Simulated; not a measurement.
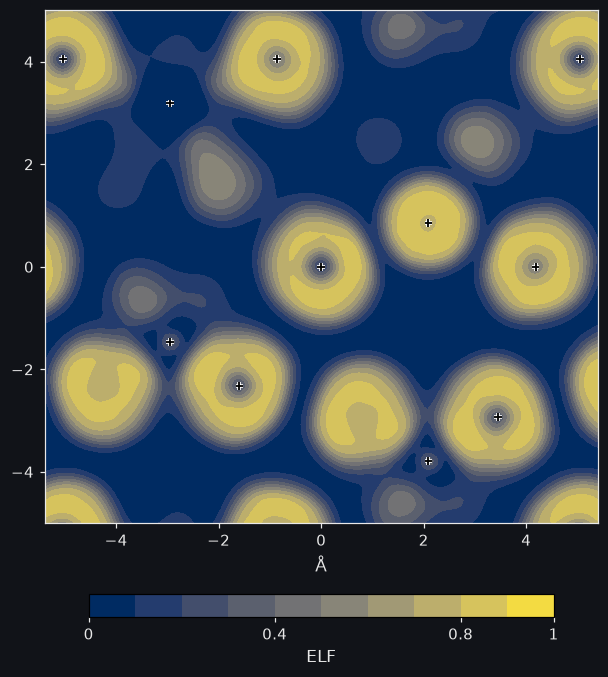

The ELF on a plane through atoms (crosses mark nuclei in the plane).

Method: DFT PBEsol, scalar-relativistic, plane waves, PAW.

Candidates:
A. HfGa$_{15}$O$_{24}$ (cell charge +1, with a compensating background) (cell with a defect), a = 7.54 Å, b = 7.65 Å, c = 8.42 Å, α = 72.48°, β = 75.38°, γ = 67.31°. 
B. Hf$_{5}$AlSi$_{6}$O$_{24}$ (cell with a defect), a = 6.58 Å, b = 6.58 Å, c = 10.09 Å, α = 109.04°, β = 109.04°, γ = 90.00°. Spin-polarised.
C. NbSi$_{15}$C$_{16}$ (cell with a defect), a = 7.55 Å, b = 7.55 Å, c = 7.55 Å, α = 109.47°, β = 109.47°, γ = 109.47°. Spin-polarised.

### Which system is this?

Candidate B: Hf$_{5}$AlSi$_{6}$O$_{24}$ on the (110) plane of the calculation cell, which holds Al, Hf, Si and O. Si–O (1.63 Å): the ELF peaks at about 0.85 between the atoms. Hf–O (2.26 Å): the ELF peaks at about 0.85 in the valence shell of O, 0.7 Å from its nucleus, and drops to about 0.15 between the two atoms: no shared electron pair shows on this line.

Run times: 3 timed runs behind this (PBEsol relaxation; inputs of 32 to 40 atoms) took 32 to 49 s of wall time each, on 8 threads of various Arm Neoverse processors. The hosts were shared, so the times are rough. The program was a development build.
